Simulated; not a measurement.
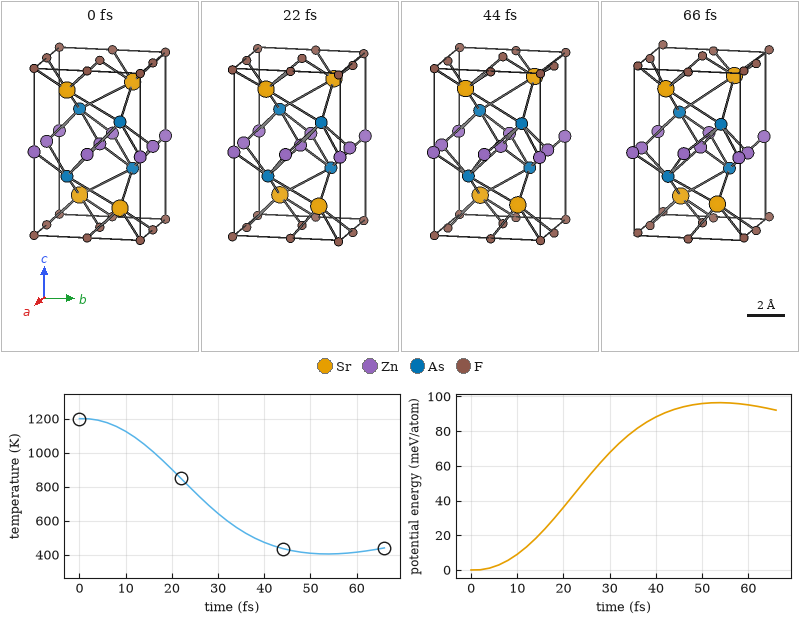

A Born-Oppenheimer molecular dynamics run of a 16-atom cell of SrZnAsF (set up in P4/nmm), 66 fs long. Frames and the history of the run. The picture is a ball-and-stick view of the simulation cell, seen slightly off an axis. Bonds to atoms that aren't drawn are left out.

Method: DFT PBEsol, scalar-relativistic, plane waves, PAW. Set-up: plane-wave cutoff 420 eV; k-point mesh 2 × 2 × 2; Fermi-Dirac smearing 0.103 eV; volume 1.04 times that of the reference cell; constant energy (NVE); velocities drawn for 1200 K; time step 2 fs.

What do the frames and curves show?

In the second half of the run the atoms are, in the root-mean-square, this far from where they began (common drift taken out): Sr 0.27 Å, Zn 0.26 Å, F 0.22 Å, As 0.21 Å. The run lasts only 66 fs, too short to tell vibration from diffusion. Over the second half the temperature averages 443 K (spread ±45 K). The potential energy still changes at the end, so equilibrium isn't shown. The potential energy in the second half lies on average 91.8 meV per atom above the first frame. The mean pressure there is −1.6 GPa. The total energy stays between −0.0018 and 0.082 meV per atom of its start. A straight-line fit has a slope that amounts to +0.073 meV per atom over 66 fs (under 0.1 % of the mean kinetic energy), and the ripple about it is under 0.1 % of the kinetic energy's fluctuation. With a drift under 2 % and a ripple under 7 %, the integration is accurate.

The run took about 3 core-minutes on a shared host.
